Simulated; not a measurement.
HfRu

Input

```
crystal:
  lattice:
    - [3.225, 0.016125, 0.016125]
    - [0.016125, 3.225, 0.016125]
    - [0.016125, 0.016125, 3.225]
  atoms:
    - { symbol: Hf, position: [0.0, 0.0, 0.0] }
    - { symbol: Ru, position: [0.5, 0.5, 0.5] }
kpoints:
  mp_grid: { grid: [11, 11, 11] }
scf:
  occupations: { method: fermi_dirac, width: 0.08 }
hamiltonian:
  xc: pbesol
  pseudopotentials: { kind: paw }
output:
  forces: true
  stress: true
  eigenvalues: true
  efg: { contact_densities: true }
  write_density: true
  write_potential: true
  elf: true
  volumetric_format: npy
```

Command:

```sh
dft run input.yaml --threads 1 --pin off --max-ram 3072MiB --backend cpu --events-out ev --progress --plain --runs-dir out
```

Below, planes, directions and counts refer to the conventional cell (a = 4.54 Å, b = 4.54 Å, c = 5.64 Å, α = 90.00°, β = 90.00°, γ = 120.00°).

Space group R-3m; changed on purpose from its base cell (equal xy, yz and zx shear strains of +1 %, PAW files); computed pressure about −3 GPa in this cell; computed without spin polarisation.

Theory: DFT, PBEsol, PAW with the program's default frozen-core files, scalar-relativistic.

### Predict the valence pseudo-density and electron localisation function between the atoms.

Hf–Ru (2.78 Å): the density is about 0.32 e/Å³ at the midpoint; the ELF is about 0.25 at the midpoint: no shared electron pair shows on this line.

### Does the calculation make it a metal, or give it a gap?

It has no gap at the Fermi level in this calculation.

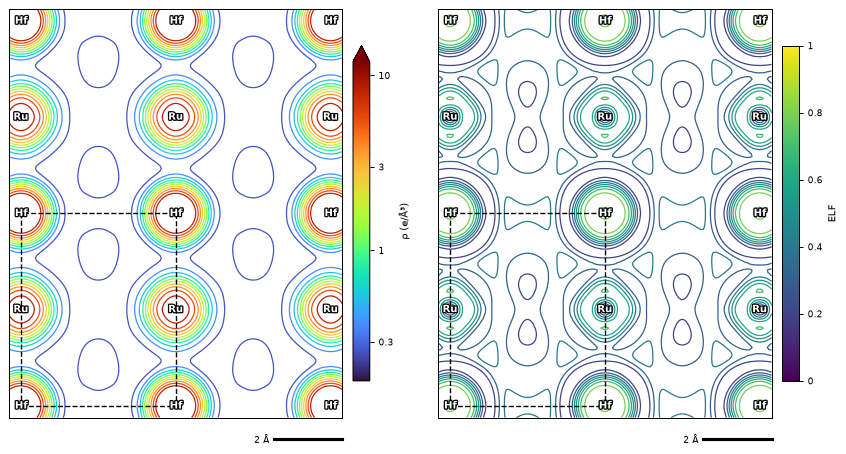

Computed valence pseudo-density and electron localisation function on the (100) plane of the conventional cell, in this order. 

Run time: the run behind this (2 atoms in its input) took 12 s (wall time) on one thread of Arm Neoverse V1, with a peak memory of 0.47 GiB. The host was shared, so the time is rough. The program was a development build.
